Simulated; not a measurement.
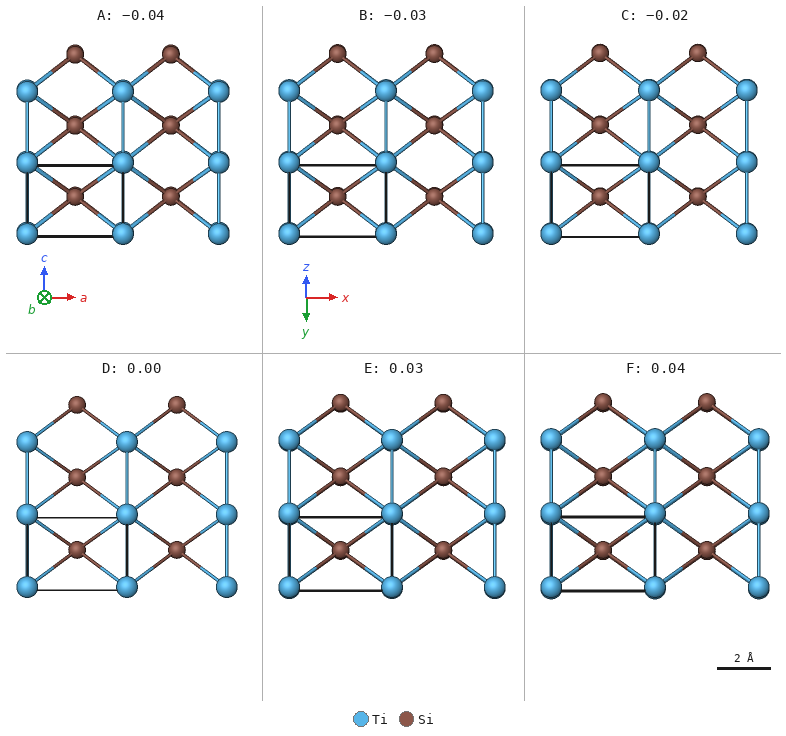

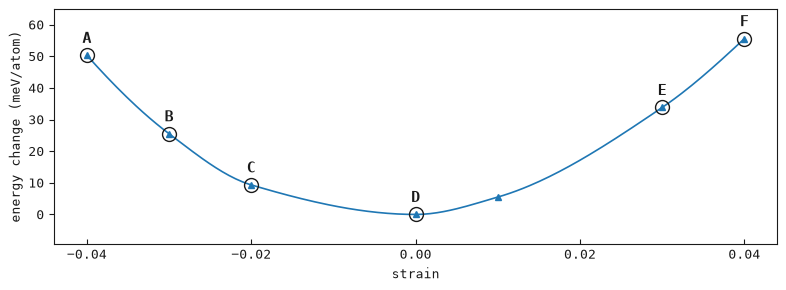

Energy scan for crystalline TiSi (Amm2), in which the cell is strained equally along x and y, with the atoms kept at their fractional coordinates. x, y and z are the Cartesian axes of the input. The lettered frames are marked on the plot. Style: ball-and-stick. Shown: the cell of the calculation, repeated 2 × 2 × 3 with one cell outlined, along the b axis.

Computed with DFT r2SCAN, scalar-relativistic, plane waves, PAW. Set-up: plane-wave cutoff 500 eV; k-point mesh 12 × 18 × 18; occupations gaussian; smearing width 0.15 eV; no spin polarisation. Energies (free energies at the smearing named) are counted from the cell as listed in its source, which wasn't relaxed.

### Describe the profile.

Of the computed points the lowest is at the strain 0.00, 0.0 meV/atom. At the ends of the scan the energy is 50.3 meV/atom (−0.04) and 55.6 meV/atom (0.04). The unrelaxed reference is under a pressure of −1.9 GPa, which tilts the curve. The distortion keeps the space group Amm2. At the strain −0.04 the cell of the drawing goes a 3.799 → 3.647 Å, b 2.800 → 2.754 Å, c 2.800 → 2.754 Å, α 80.4° → 78.1°.

The computed points:

| strain | energy change (meV/atom) |
| --- | --- |
| −0.040 | 50.3 |
| −0.030 | 25.5 |
| −0.020 | 9.3 |
| 0.000 | 0.0 |
| 0.010 | 5.5 |
| 0.030 | 33.8 |
| 0.040 | 55.6 |

Timing: 6 of the runs behind this (r2SCAN single point; inputs of 2 atoms) took 55 to 95 s of wall time each (median 70 s), on one thread of Arm Neoverse V1. Launch command: `dft run input.yaml --threads 1 --pin off --max-ram 2560MiB --backend cpu --events-out ev --progress --plain --runs-dir out`. The hosts were shared, and the program was a development build.
